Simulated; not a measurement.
# Calculations on YSe

### Relaxation

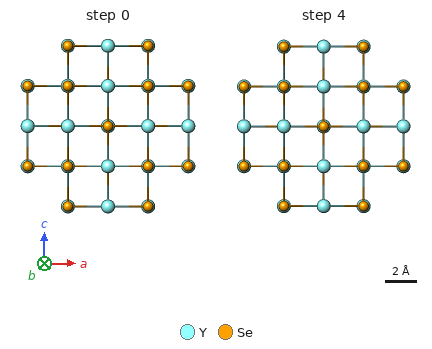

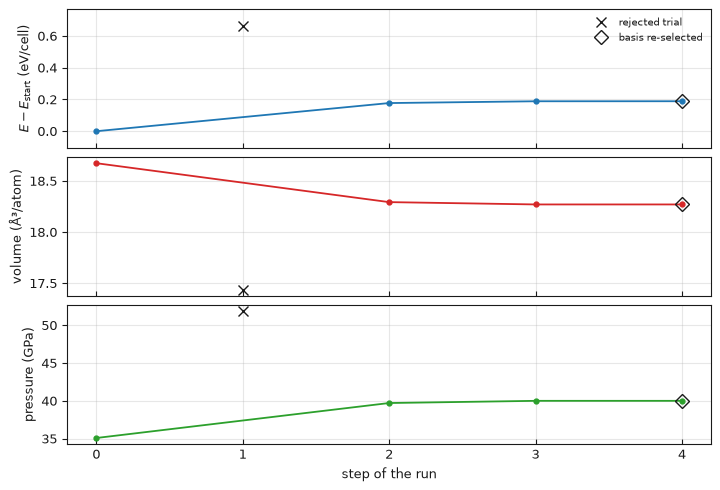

First and last geometry of a relaxation of a crystal of YSe (set up in Fm-3m), with the history of the run. The picture is a ball-and-stick view of the conventional cell (4 times the calculation's cell), seen along the b axis. Lengths and directions refer to the drawn axes.

Case: relaxed at 40 GPa.

Theory: DFT r2SCAN, scalar-relativistic, plane waves, PAW.

The input:
```yaml
crystal:
  lattice:
    - [0.0, 2.6530574829, 2.6530574829]
    - [2.6530574829, 0.0, 2.6530574829]
    - [2.6530574829, 2.6530574829, 0.0]
  atoms:
    - { symbol: "Y", position: [0.0, 0.0, 0.0] }
    - { symbol: Se, position: [0.5, 0.5, 0.5] }
basis:
  ecutwfc: 500
kpoints:
  mp_grid: { grid: [14, 14, 14] }
hamiltonian:
  xc: r2scan
scf:
  occupations: { method: gaussian, width: 0.1 }
output:
  forces: true
  stress: true
  eigenvalues: true
relax:
  adjacent_minimum: "off"
  f_tol: 0.008
  max_steps: 50
  cell: { stress_tol: 0.08, p_target: 40.0 }
```

Command:
```bash
dft run input.yaml --threads 1 --pin off --max-ram 2560MiB --backend cpu --events-out ev --progress --plain --runs-dir out
```

Did the run converge, and what did it change?

Answer. It converged. Over 2 accepted moves (4 points after the start) the energy rises by 0.189 eV per cell of the calculation. With the target pressure of 40 GPa, the enthalpy E + pV changes by −12.5 meV per cell of the calculation. All forces vanish by symmetry, so only the cell relaxes. Pressure: 35.09 GPa at the start and 40.01 GPa at the end. The line search rejected the trial step at point 1 of the run, counted from 0. At 1 point the geometry stayed and the basis and grid were re-selected for the new cell (energy shift of 0.2 meV per cell of the calculation at most each time). No atom moves by more than 0.005 Å relative to the cell. Cell: a = b = c 5.306 → 5.268 Å (−0.7 %). Volume −2.2 %. Some distances before and after: Y1–Se2 2.653 → 2.634 Å. The space group stays Fm-3m (No. 225).

### A change

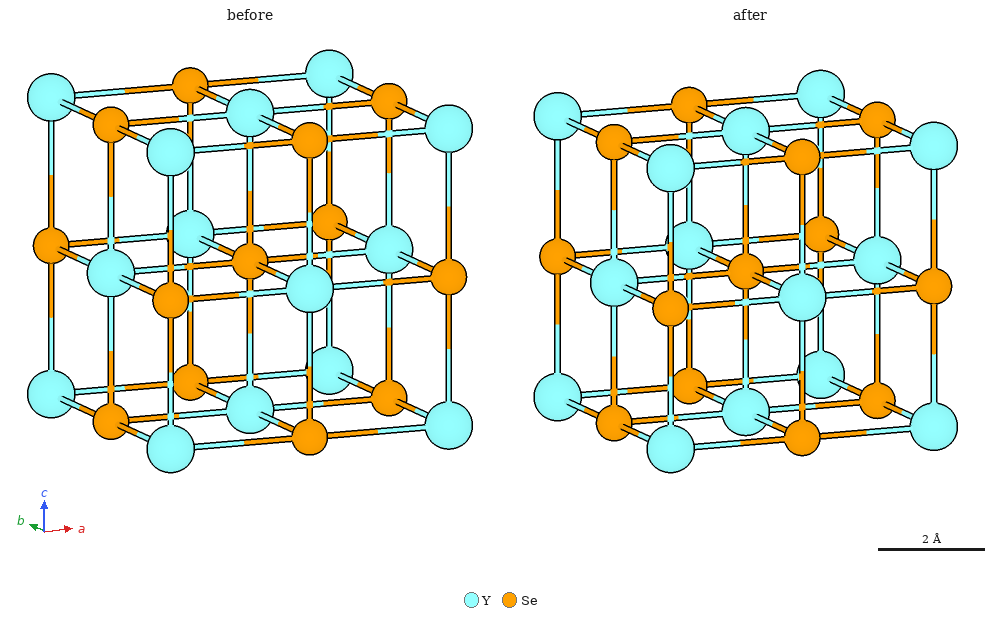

Left: crystalline YSe (set up in Fm-3m). Right: the same structure after one change, at the same scale. Style: ball-and-stick. Shown: the conventional cell (4 times the calculation's cell), slightly off an axis. Lengths and directions refer to the drawn axes.

Level of theory: DFT r2SCAN, scalar-relativistic, plane waves, PAW. (plane-wave cutoff 500 eV; occupations gaussian; smearing width 0.1 eV; no spin polarisation) The k-mesh is chosen for each cell (12×12×12, 14×14×14).

The crystal is put under a hydrostatic pressure of 20 GPa. Cell and atoms are relaxed at that pressure.

How do the computed properties respond?

The volume changes by −15.3 %, with a = b = c 5.759 → 5.450 Å (−5.4 %). No atom moves by more than 0.005 Å relative to the cell. Among the bonded contacts that change: Se–Y 2.880 → 2.725 Å. The space group stays Fm-3m (No. 225). The energy rises by 201 meV per atom. (The two runs use different k-meshes.) The pressure goes from 0.0 to 20.0 GPa.

### Series

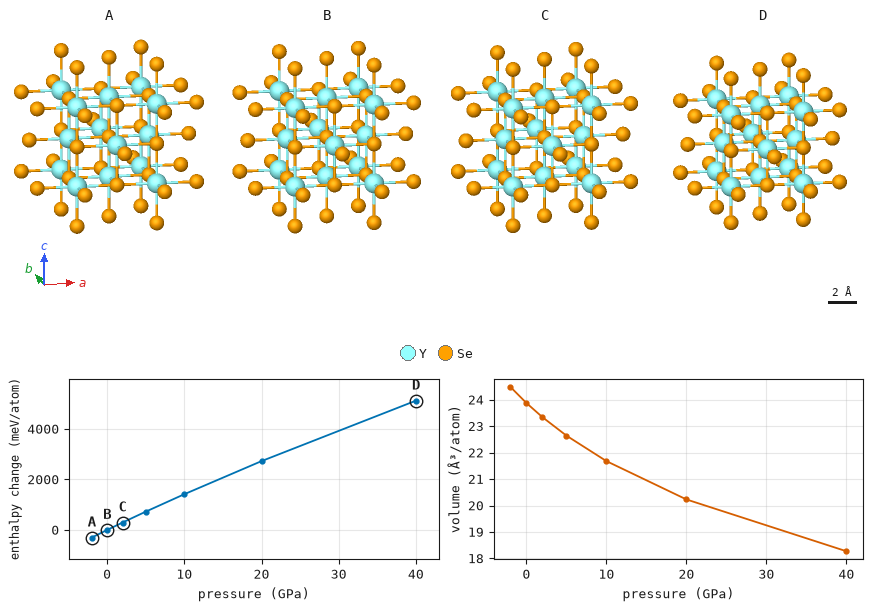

Members of a series of calculations on a crystal of YSe (set up in Fm-3m), marked on the first curve. A ball-and-stick model of the conventional cell (4 times the calculation's cell), seen slightly off an axis. Lengths and directions refer to the drawn axes.

Level of theory: DFT r2SCAN, scalar-relativistic, plane waves, PAW. (plane-wave cutoff 500 eV; occupations gaussian; smearing width 0.1 eV; no spin polarisation) The k-mesh is chosen for each cell (12×12×12, 14×14×14).

How does the crystal respond to pressure?

Answer. The structure is relaxed at several pressures. A (pressure −2.0 GPa): enthalpy change −302 meV/atom, volume 24.48 Å³ per atom. B (pressure 0.0 GPa): enthalpy change 0.0 meV/atom, volume 23.88 Å³ per atom. C (pressure 2.0 GPa): enthalpy change 295 meV/atom, volume 23.34 Å³ per atom. D (pressure 40.0 GPa): enthalpy change 5120 meV/atom, volume 18.27 Å³ per atom. The rest compares A with D. The volume changes by −25.4 %, with a = b = c 5.807 → 5.268 Å (−9.3 %). Some distances before and after: Se–Y 2.904 → 2.634 Å.

Run times: 7 of the runs behind this (inputs of 2 atoms) took 23 to 43 s of wall time each (median 37 s), on one thread of Arm Neoverse V1 or virtual AMD Turin (Zen 5). Among them: r2SCAN cell relaxation, 39 s. The hosts were shared with other jobs. The program was a development build.
